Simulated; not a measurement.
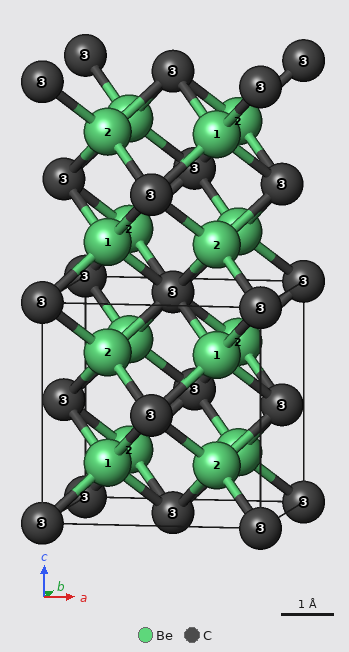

Reference structure: a symmetric starting cell of Be$_{2}$C. The picture is a ball-and-stick view of the conventional cell (4 times the calculation's cell), repeated 1 × 1 × 2 with one cell outlined, seen slightly off an axis. Lengths and directions refer to the drawn axes.

These are results of DFT PBE, scalar-relativistic, plane waves, PAW, not measurements. Settings: plane-wave cutoff 420 eV; k-point mesh 12 × 12 × 12; occupations gaussian; smearing width 0.02 eV; no spin polarisation.

Change: All lengths are scaled by +1.1 % (volume +3.5 %), the atoms keeping their fractional coordinates. No relaxation follows. The starting cell wasn't computed here and needn't be at equilibrium, so the pressure needn't be due to the change alone.

The input:
```yaml
crystal:
  lattice:
    - [0.0, 2.1898109, 2.1898109]
    - [2.1898109, 0.0, 2.1898109]
    - [2.1898109, 2.1898109, 0.0]
  atoms:
    - { symbol: Be, position: [0.25, 0.25, 0.25] }
    - { symbol: Be, position: [0.75, 0.75, 0.75] }
    - { symbol: C, position: [0.0, 0.0, 0.0] }
basis:
  ecutwfc: 420
kpoints:
  mp_grid: { grid: [12, 12, 12] }
hamiltonian:
  xc: pbe
scf:
  occupations: { method: gaussian, width: 0.02 }
output:
  forces: true
  stress: true
  eigenvalues: true
```

Launched with:
```bash
dft run input.yaml --threads 1 --pin off --max-ram 1331MiB --backend cpu --events-out ev --progress --plain --runs-dir out
```

What is the effect?

The pressure is −6.7 GPa (not all of it need come from the change, since the unchanged cell can be under pressure at this level too). All forces vanish by symmetry. Among the bonded contacts that change: Be–C 1.875 → 1.896 Å. The space group stays Fm-3m (No. 225).

Run time: the PBE single point behind this (3 atoms in its input) took 1 s of wall time on one thread (processor not recorded). The program was a development build.
